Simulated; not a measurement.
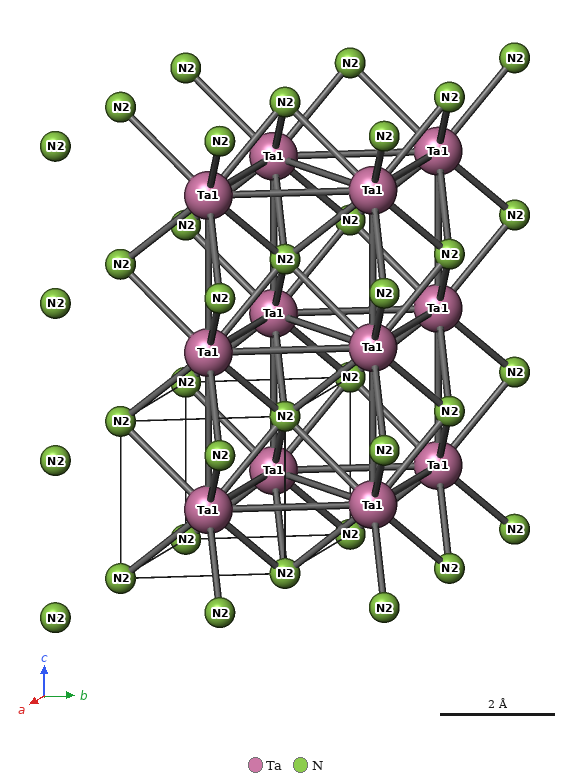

**Figure 1.** The structure (ball-and-stick view of the cell of the calculation, repeated 2 × 2 × 3, seen slightly off an axis; atoms are numbered from 1 in the order of the input). An atom can appear more than once, as a periodic image. Near neighbours in the periodic cell (some may lie outside the picture): Ta has 6 N at 2.22 Å and 8 Ta at 2.87 to 2.92 Å; N has 6 Ta at 2.22 Å.

# TaN: a changed input and its effect

System: TaN (P-6m2, 2 atoms in the cell).
Method of the first run: DFT PBEsol, scalar-relativistic, plane waves, PAW, no spin polarisation.

The structure derives from an entry of the Crystallography Open Database. Text and figures count atoms from 1; the logs count them from 0 in places.

### Input, the first run
```yaml
crystal:
  lattice:
    - [2.9239890447, 0.0, 0.0]
    - [-1.4619945224, 2.5322487931, 0.0]
    - [0.0, 0.0, 2.8707276427]
  atoms:
    - { symbol: Ta, position: [0.3333333333, 0.6666666667, 0.5] }
    - { symbol: "N", position: [0.0, 0.0, 0.0] }
basis:
  ecutwfc: 420
kpoints:
  mp_grid: { grid: [12, 12, 12] }
hamiltonian:
  xc: pbesol
scf:
  occupations: { method: gaussian, width: 0.1 }
output:
  forces: true
  stress: true
  eigenvalues: true
```

Command:
```bash
dft run input.yaml --threads 4 --pin off --max-ram 10240MiB --backend cpu --events-out ev --progress --plain --runs-dir out
```

Hardware: 4 threads of Intel Xeon (Granite Rapids), 32 GiB of memory available, shared host.

### Output, shortened to warnings, some set-up lines, iterations and results (the first run)
```
Basis set: ecut = 420 eV, 405 PW (Γ), exchange–correlation on 40×40×40 points (8 copies of the dense FFT grid, shifted against one another)
Symmetry: 12 space group operations
k-points: 133 of 1728 (time reversal used)
Initial density: superposition of atomic densities (neutral atoms: chi_scale 0, normalization atom), corrected by the library's trained network
[...]
SCF iter   1: F=—  HF=-10187.657492 eV  |F-HF|=—  |Δ(HF+E_count)|=         —  Δρ=1.75e-2  dr2=6.24e-2  ethr=1.77e-3  ⟨swp⟩=5.6  Hψ=8630  notcnv=0
SCF iter   2: F=—  HF=-10187.645858 eV  |F-HF|=—  |Δ(HF+E_count)|=   1.16e-2  Δρ=5.87e-3  dr2=7.03e-3  ethr=3.47e-4  ⟨swp⟩=1.7  Hψ=2891  notcnv=0
SCF iter   3: F=—  HF=-10187.644622 eV  |F-HF|=—  |Δ(HF+E_count)|=   1.24e-3  Δρ=8.65e-4  dr2=7.23e-5  ethr=3.91e-5  ⟨swp⟩=2.3  Hψ=2200  notcnv=0
SCF iter   4: F=—  HF=-10187.644643 eV  |F-HF|=—  |Δ(HF+E_count)|=   2.11e-5  Δρ=1.38e-4  dr2=1.57e-6  ethr=4.02e-7  ⟨swp⟩=2.2  Hψ=2273  notcnv=0
SCF iter   5: F=-10187.644643 eV  HF=-10187.644643 eV  |F-HF|=8.43e-9  |Δ(HF+E_count)|=   6.47e-7  Δρ=1.57e-5  dr2=1.51e-8  ethr=8.72e-9  ⟨swp⟩=2.7  Hψ=2700  notcnv=0
SCF iter   6: F=-10187.644643 eV  HF=-10187.644643 eV  |F-HF|=1.44e-10  |Δ(HF+E_count)|=   1.11e-8  Δρ=1.34e-6  dr2=2.65e-10  ethr=8.38e-11  ⟨swp⟩=2.1  Hψ=5804  notcnv=0
SCF 1 converged in 6 iterations: F = -10187.644643 eV  dr2 = 2.65e-10
SCF converged after 6 iterations
Free energy (F): -10187.644643 eV
Harris-Foulkes:  -10187.644643 eV  (|F-HF|=1.44e-10)
Internal energy: -10187.644378 eV  (E = F + TS)
E sigma→0 (E₀):  -10187.644511 eV
Entropy (-TS):   -0.000266 eV (-0.133 meV/atom)
Fermi energy:    20.439054 eV
--- Per-component energies (eV) ---
  E_band       = -49.163462
  E_kinetic    = 499.966324
  E_local      = -595.480320  (includes V_loc(G=0)·N_el)
  E_nonlocal   = 62.702272
  E_hartree    = 200.444590
  E_xc         = -278.241895
  E_vxc        = -282.106782  (∫ρ·V_xc dr)
  E_paw        = -8395.498225  (= ΣΔE_a)
  E_vpaw       = -135.134205  (= ΣTr[D̂ρ^β])
  E_aug_tail   = 0.000177  (compensation charges beyond the density's cutoff)
  E_ewald      = -1681.779046
  E_core_change = 0.241745  (= ΣΔE_core)
  E_smearing   = -0.000266  (= −TS)
  E_closure    = 0.000000  (closes the sum)
  Σ components = -10187.644643   (vs F -10187.644643, Δ=0.00e0)
--- Forces (eV/Å), atoms counted from 1 ---
  atom   1  Ta    -0.00000000    -0.00000000     0.00000000
  atom   2  N      0.00000000    -0.00000000     0.00000000
  max |Σ_I F_I| component: 5.18e-16 eV/Å
--- Stress (GPa, compression-positive) ---
       -0.032883      -0.000000       0.000000
       -0.000000      -0.032883       0.000000
        0.000000       0.000000       0.051683
  P = ⅓ Tr σ = -0.0047 GPa (-0.047 kbar)
```

The input of the second run differs as follows (lines with − go, lines with + come):
```diff
-    - { symbol: Ta, position: [0.3333333333, 0.6666666667, 0.5] }
-    - { symbol: "N", position: [0.0, 0.0, 0.0] }
+    - { symbol: Ta, position: [0.3333333333, 0.6666666667, 0.5], spin: 0.2 }
+    - { symbol: "N", position: [0.0, 0.0, 0.0], spin: 0.2 }
+  dispersion: d4
+magnetization:
+  spin_polarized: true
```

How does the second run compare with the first run?

The total energies belong to different models, so their difference says nothing on which is more stable or more accurate. The pressure goes from 0.00 to −2.83 GPa. With spin allowed, the absolute moment of the cell comes to 0.00 μB. The SCF takes 8 iterations against 6. The two runs start from different initial densities, which also moves the count.

### Output, shortened to warnings, some set-up lines, iterations and results (the second run)
```
WARN: the starting moments were not kept: the SCF closed with an absolute magnetisation of 1.8e-6 μB, where they sum to 0.4 μB in size (2 sites). That is at most 0.1 of that sum. Measured as dr2_m measures the in/out step, that magnetisation stands 1.2e-12 eV from none, at or under the dr2_threshold of 1.0e-7 eV: it is no larger than a step whose dr2_m would equal this threshold. The system may …
Basis set: ecut = 420 eV, 405 PW (Γ), exchange–correlation on 40×40×40 points (8 copies of the dense FFT grid, shifted against one another)
Symmetry: 12 space group operations
k-points: 133 of 1728 (time reversal used)
Initial density: superposition of atomic densities (chi_scale 0.1, normalization cell, long waves kept (reshape's long-wave potential 0.00 eV rms))
[...]
SCF iter   1: F=—  HF=-10185.245227 eV  |F-HF|=—  |Δ(HF+E_count)|=         —  Δρ=4.05e-2 (↑4.05e-2 ↓2.94e-2)  dr2=7.74e-1  dr2_m=3.19e-2  M=0.003 μB ∫|m|=0.012 μB  β_m=0.30  …
SCF iter   2: F=—  HF=-10186.098401 eV  |F-HF|=—  |Δ(HF+E_count)|=   8.53e-1  Δρ=2.45e-2 (↑2.45e-2 ↓1.90e-2)  dr2=2.59e-1  dr2_m=1.58e-2  M=0.002 μB ∫|m|=0.009 μB  β_m=0.52  …
SCF iter   3: F=—  HF=-10187.656562 eV  |F-HF|=—  |Δ(HF+E_count)|=    1.56e0  Δρ=8.21e-3 (↑6.65e-3 ↓8.21e-3)  dr2=3.56e-2  dr2_m=9.33e-4  M=0.000 μB ∫|m|=0.003 μB  β_m=0.76  …
SCF iter   4: F=—  HF=-10187.983936 eV  |F-HF|=—  |Δ(HF+E_count)|=   3.27e-1  Δρ=2.67e-3 (↑2.37e-3 ↓2.67e-3)  dr2=5.27e-3  dr2_m=3.37e-5  M=0.000 μB ∫|m|=0.001 μB  β_m=0.88  …
SCF iter   5: F=—  HF=-10188.007330 eV  |F-HF|=—  |Δ(HF+E_count)|=   2.34e-2  Δρ=2.47e-4 (↑2.47e-4 ↓2.32e-4)  dr2=4.07e-5  dr2_m=4.41e-8  M=0.000 μB ∫|m|=0.000 μB  β_m=0.85  …
SCF iter   6: F=—  HF=-10188.007312 eV  |F-HF|=—  |Δ(HF+E_count)|=   1.76e-5  Δρ=6.40e-5 (↑6.29e-5 ↓6.40e-5)  dr2=3.50e-6  dr2_m=1.59e-9  M=0.000 μB ∫|m|=0.000 μB  β_m=0.85  …
SCF iter   7: F=—  HF=-10188.007315 eV  |F-HF|=—  |Δ(HF+E_count)|=   2.76e-6  Δρ=3.86e-6 (↑3.86e-6 ↓3.65e-6)  dr2=8.45e-9  dr2_m=1.61e-10  M=-0.000 μB ∫|m|=0.000 μB  β_m=0.87 …
SCF iter   8: F=-10188.007315 eV  HF=-10188.007315 eV  |F-HF|=9.03e-9  |Δ(HF+E_count)|=   2.86e-8  Δρ=3.18e-6 (↑2.92e-6 ↓3.18e-6)  dr2=1.03e-8  dr2_m=9.99e-12  M=0.000 μB …
SCF 1 converged in 8 iterations: F = -10188.007315 eV  dr2 = 1.03e-8
WARN: the starting moments were not kept: the SCF closed with an absolute magnetisation of 1.8e-6 μB, where they sum to 0.4 μB in size (2 sites). That is at most 0.1 of that sum. Measured as dr2_m measures the in/out step, that magnetisation stands 1.2e-12 eV from none, at or under the …
SCF converged after 8 iterations
Magnetization: 0.0000 μB (9.0000 up, 9.0000 down)
Absolute magnetization: 0.0000 μB (∫|ρ↑−ρ↓|, with the PAW one-centre terms)
Spin contamination: 0.0000 ħ² per cell (⟨S²⟩ above its minimum at these occupations)
Per-site moments (μB) at R_I (Å): [(-2.4707032747631037e-7, 0.9140550704126457), (7.167612191895213e-7, 0.9140550704126457)]
Free energy (F): -10188.007315 eV
Harris-Foulkes:  -10188.007315 eV  (|F-HF|=9.03e-9)
Internal energy: -10188.007049 eV  (E = F + TS)
E sigma→0 (E₀):  -10188.007182 eV
Entropy (-TS):   -0.000266 eV (-0.133 meV/atom)
Fermi energy:    20.439078 eV
--- Per-component energies (eV) ---
  E_band       = -49.163033
  E_kinetic    = 499.966250
  E_local      = -595.480158  (includes V_loc(G=0)·N_el)
  E_nonlocal   = 62.702417
  E_hartree    = 200.444296
  E_xc         = -278.241862
  E_vxc        = -282.106759  (∫ρ·V_xc dr)
  E_paw        = -8395.498197  (= ΣΔE_a)
  E_vpaw       = -135.134207  (= ΣTr[D̂ρ^β])
[...]
```

### The two runs side by side

```tsv
quantity	the first run	the second run
outcome	converged	converged
free energy per atom (eV)	−5093.8223	−5094.0037
gap on the mesh (eV)	0.00	0.00
pressure (GPa)	0.00	−2.83
largest force (eV/Å)	0.000	0.000
SCF iterations	6	8
irreducible k-points	133	133
plane waves at Γ	405	405
net moment of the cell (μB)	–	0.00
absolute moment of the cell (μB)	–	0.00
wall time (shared host)	0.65 s	1.7 s
```

For both runs: Spin–orbit coupling is left out, which matters for Ta. For the second run: Warnings: starting moments were lost or changed.
